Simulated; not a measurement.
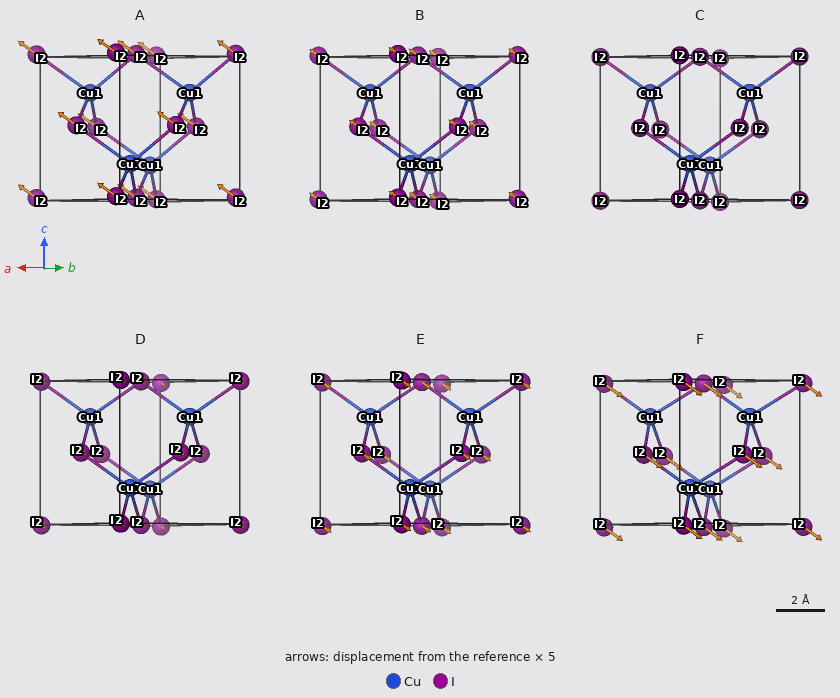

Frames of a one-coordinate scan of a crystal of CuI (F-43m). Style: ball-and-stick. Shown: the conventional cell (4 times the calculation's cell), from a free direction. Orange arrows: displacements from the reference. Lengths and directions refer to the drawn axes.

Theory: DFT PBE, scalar-relativistic, plane waves, PAW. (plane-wave cutoff 420 eV; k-point mesh 8 × 8 × 8; occupations gaussian; smearing width 0.05 eV; no spin polarisation). Energies (free energies at the smearing named) are counted from the cell as listed in its source, which wasn't relaxed.

Which coordinate changes from frame to frame?

Answer. The whole I sublattice is shifted rigidly, towards the nearest copy of atom 1 (Cu) at 2.625 Å, all else fixed. In the frames the displacement is −0.20 Å (A), −0.10 Å (B), 0.00 Å (C), 0.05 Å (D), 0.10 Å (E), 0.20 Å (F). Their energies are 34.4 meV/cell, 10.2 meV/cell, 0.0 meV/cell, 3.4 meV/cell, 14.8 meV/cell, 72.6 meV/cell.

Time and hardware: 10 of the runs behind this (PBE single point; inputs of 2 atoms) took 2.8 to 8.5 s of wall time each (median 5.8 s), on one thread of Arm Neoverse V2. The hosts were shared, so the times are rough. The program was a development build.
